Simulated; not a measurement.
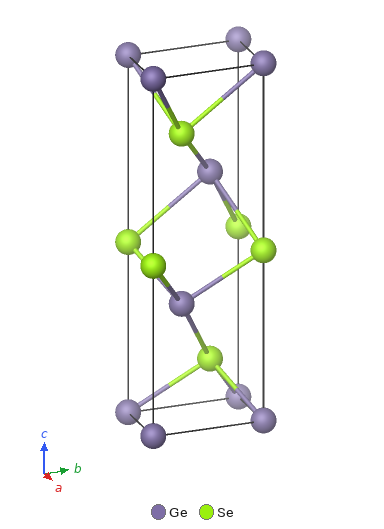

Figure: ball-and-stick view slightly off an axis. The conventional unit cell is drawn as a box.

The cell is given by a = 3.92 Å, b = 3.92 Å, c = 9.86 Å, α = 90.00°, β = 90.00°, γ = 120.00°.

The bonds drawn are Ge–Se up to 3.12 Å (cut-off distances).

### Read off the composition.

GeSe. The cell holds 3 Ge, 3 Se, counting shared atoms by their share.

### State the lattice type.

Rhombohedral (trigonal R) lattice; the crystal system is trigonal.

### Which of the 230 space groups is it?

R3m (No. 160), with Ge on 3a and Se on 3a.

### Describe the bonded network.

The bonds build a three-dimensional framework.

Starting structure: a structure listed in the Materials Project, with elements exchanged, so it need not be a known form of the compound. Earlier steps of the study may have refined or changed the cell and positions. A calculation with the program used it as input.

Cost: the run behind this (2 atoms in its input, 2 SCF iterations) needed 9.7 s of wall time on one thread of AMD EPYC 9R45 (Zen 5), with a peak memory of 0.48 GiB. The host was shared with other jobs. The program was a development build.
